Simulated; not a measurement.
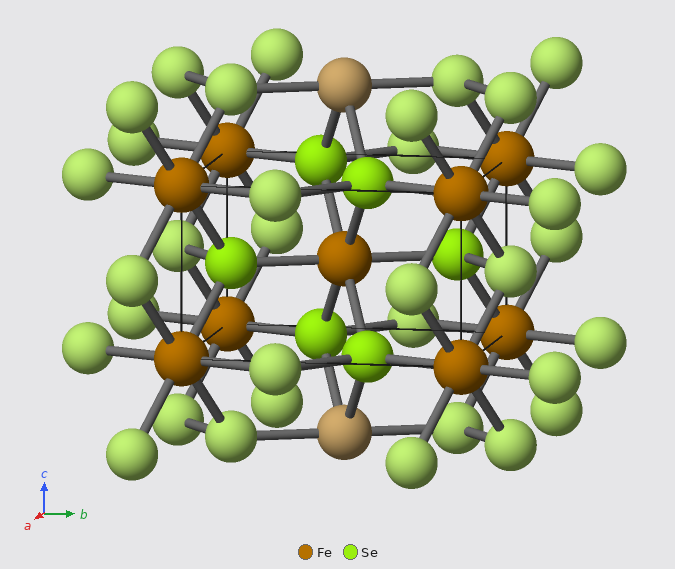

Structure drawing (ball-and-stick), viewed slightly off an axis. The outline marks the conventional unit cell. Bonded atoms from the next cells complete the picture, in fainter colours.

FeSe$_{2}$, space group Pnnm (No. 58), a = 4.783 Å, b = 5.814 Å, c = 3.583 Å, α = 90.00°, β = 90.00°, γ = 90.00°. The model was built from a structure listed in the Materials Project. The cell was then strained or its atoms displaced on purpose. The program was used for an electronic-structure calculation on it.

This one geometry was computed with an electronic-structure code (DFT, plane waves, PAW) at three levels of theory: HSE06, r2SCAN and PBE. It was relaxed with r2SCAN and then strained.

Q: Which level gives the highest pressure at this volume, and what does that say about its equilibrium volume?

A: Highest: PBE (0.2 GPa), which points to the largest equilibrium volume. Lowest, with the smallest volume: HSE06 (-1.6 GPa) and r2SCAN (-1.2 GPa). Levels within 0.5 GPa of each other can't be told apart.

Q: How does the band gap change with the level of theory?

A: PBE: a gap of 0.33 eV, indirect; r2SCAN: a gap of 0.79 eV, indirect; HSE06: a gap of 1.70 eV, indirect.

Q: Collect the results in a table.

A:
| level | cutoff (eV) | k-mesh of the run's cell | gap (eV) | pressure (GPa) |
| --- | --- | --- | --- | --- |
| HSE06 | 420 | 4×4×4 | 1.70 | -1.6 |
| r2SCAN | 500 | 6×4×8 | 0.79 | -1.2 |
| PBE | 420 | 6×4×8 | 0.33 | 0.2 |

Gaps are taken on the k-mesh, the band path or extra points of each run.

Wall times with 6 atoms in the input: PBE single point, 4.9 s; r2SCAN single point, 13 s; HSE06 single point, 2 min. They ran on 4 threads of Arm Neoverse V2. Launch command: `dft run input.yaml --threads 4 --pin off --max-ram 4608MiB --backend cpu --events-out ev --progress --plain --runs-dir out`. This isn't a like-for-like benchmark. The hosts were shared, and the program was a development build.
